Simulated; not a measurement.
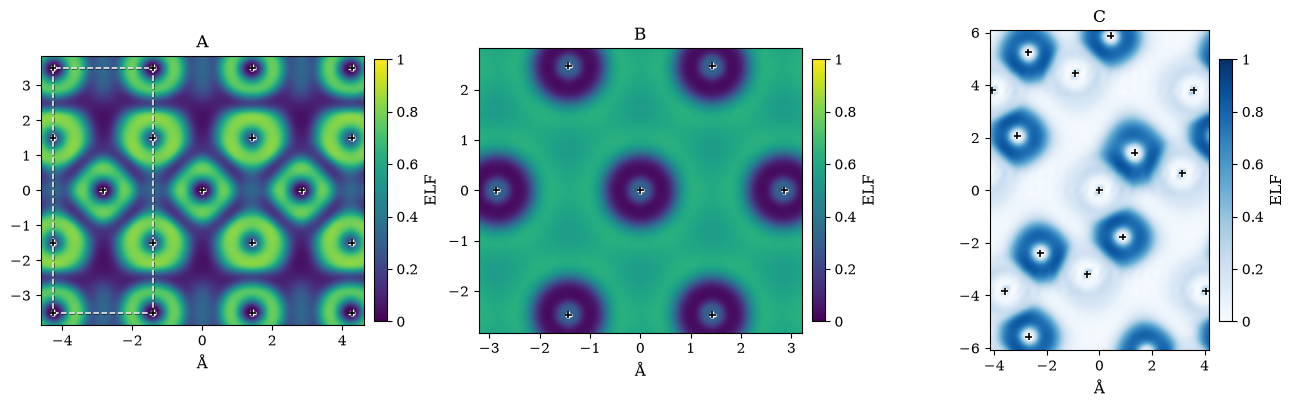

The ELF of 3 systems, each on a plane through atoms (crosses mark nuclei in the plane).

Method: DFT PBE, scalar-relativistic, plane waves, PAW.

System 1: Ga18CN17 (cell with a defect), the (11̄0) plane of the calculation cell. The program warned that a starting moment wasn't kept; spin-polarised, but the moments vanished.

System 2: Al, the (111) plane of the conventional cell. Space group Fm-3m; a structure from a database of computed crystals, not necessarily the ambient phase; computed without spin polarisation.

```
Al
1.0
     4.04162    0.00000    0.00000
     0.00000    4.04162    0.00000
     0.00000    0.00000    4.04162
Al
4
Cartesian
  0.0000 0.0000 0.0000
  2.0208 2.0208 0.0000
  2.0208 0.0000 2.0208
  0.0000 2.0208 2.0208
```

System 3: TaO2, the (110) plane of the conventional cell. Space group P4₂/mnm; a structure from a database of computed crystals, not necessarily the ambient phase; changed on purpose from its base cell (volume × 0.97, shape and atoms relaxed); computed pressure about 8 GPa in this cell.

### Which map belongs to which system?

Panel A is system 3, TaO2: the plane holds Ta and O. Ta–O (2.00 Å): the ELF peaks at about 0.85 in the valence shell of O, 0.6 Å from its nucleus, and drops to about 0.20 between the two atoms; no localised pair shows between them. Panel B is system 2, Al: the plane holds Al. Al–Al (2.86 Å): the ELF peaks at about 0.65 between the atoms. Panel C is system 1, Ga18CN17: the plane holds Ga, C and N. Ga–N (1.98 Å): the ELF peaks at about 0.85 in the valence shell of N, 0.7 Å from its nucleus, and is about 0.50 at the midpoint.

Wall-clock times: PBE cell relaxation, 1.4 s on 4 threads of Arm Neoverse V2; PBE fixed-volume relaxation (6 atoms), 70 s on one thread of Arm Neoverse V1; PBE relaxation (36 atoms), 16 min on 4 threads of Arm Neoverse V1. Launch command of the longest: `dft run input.yaml --threads 4 --pin off --max-ram 8192MiB --backend cpu --events-out ev --progress --plain --runs-dir out`. Each time covers all that its run computed. The hosts were shared, and the program was a development build.
